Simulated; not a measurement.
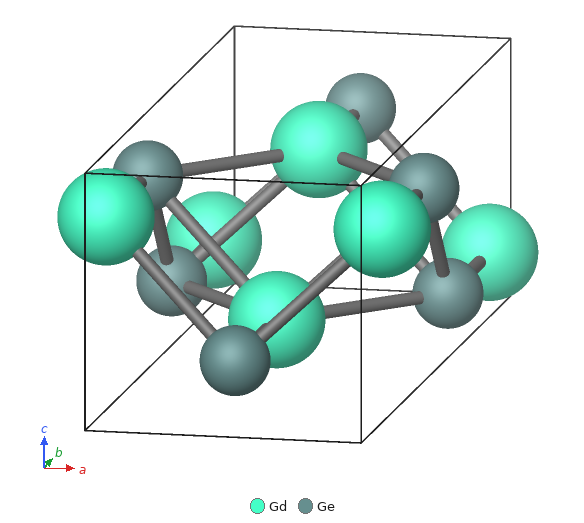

Ball-and-stick drawing of the structure, looking slightly off an axis. The lines enclose the conventional unit cell; boundary atoms appear with their images.

Cell parameters: a = 4.24 Å, b = 10.72 Å, c = 3.95 Å, α = 90.00°, β = 90.00°, γ = 90.00°.

Bond cut-offs: Gd–Ge up to 3.74 Å, Ge–Ge up to 2.78 Å (cut-off distances).

### What is the formula unit?

GdGe. The cell holds 4 Gd, 4 Ge, counting shared atoms by their share.

### Which Bravais lattice does it have?

Base-centred orthorhombic.

### What space-group symmetry does the structure have?

Cmcm (No. 63), with Gd on 4c and Ge on 4c.

### Does the bonding give isolated units, chains, sheets or a framework?

The bonds build a three-dimensional framework.

Source of the structure: a structure listed in the Materials Project. The cell was then strained or its atoms displaced on purpose. The program was used for an electronic-structure calculation on it.

At this level of theory the run's own cell isn't at rest (compressed, at 4 GPa), so its distances can differ from those at equilibrium, the more so the softer the solid.

Time and hardware: the run behind this (4 atoms in its input) took 6.6 s of wall time on 2 threads of AMD EPYC 9R45 (Zen 5), with a peak memory of 0.7 GiB. The command was `dft run input.yaml --threads 2 --pin off --max-ram 6144MiB --backend cpu --events-out ev --progress --plain --runs-dir out`. The host was shared, so the time is rough. The program was a development build.
